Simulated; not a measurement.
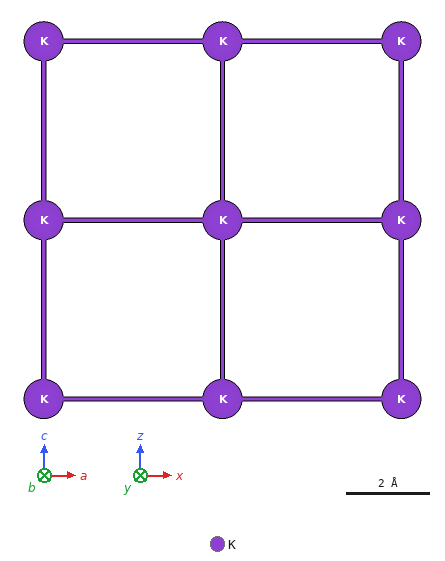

A scan of a crystal of K (Pm-3m): the cell is strained along x alone, with the atoms kept at their fractional coordinates. x, y and z are the Cartesian axes of the input. The picture shows the reference cell. Style: ball-and-stick. Shown: the cell of the calculation, repeated 2 × 2 × 2 with one cell outlined, along the b axis.

The calculation used an electronic-structure code, DFT PBE, scalar-relativistic, plane waves, PAW. (plane-wave cutoff 420 eV; k-point mesh 12 × 12 × 12; occupations gaussian; smearing width 0.15 eV; no spin polarisation). Energies (free energies at the smearing named) are counted from the cell as listed in its source, which wasn't relaxed.

```xyz
1
Lattice="4.3104 0.0000 0.0000 0.0000 4.3104 0.0000 0.0000 0.0000 4.3104" Properties=species:S:1:pos:R:3 pbc="T T T"
K     0.0000    0.0000    0.0000
```

What energies does the calculation give (the strain: −0.060, −0.030, 0.000, 0.015, 0.045)?

| strain | E − E(ref) (meV/atom) |
| --- | --- |
| −0.060 | 8.2 |
| −0.030 | 1.7 |
| 0.000 | 0.0 |
| 0.015 | 0.6 |
| 0.045 | 4.3 |

Of the computed points the lowest is at the strain 0.00, 0.0 meV/atom. The distortion takes the space group from Pm-3m to P4/mmm. At the strain −0.06 the cell of the drawing goes a 4.310 → 4.052 Å.

Timing: 5 of the runs behind this (PBE single point) took 5.2 to 13 s of wall time each (median 12 s), on one thread (processor not recorded). The program was a development build.
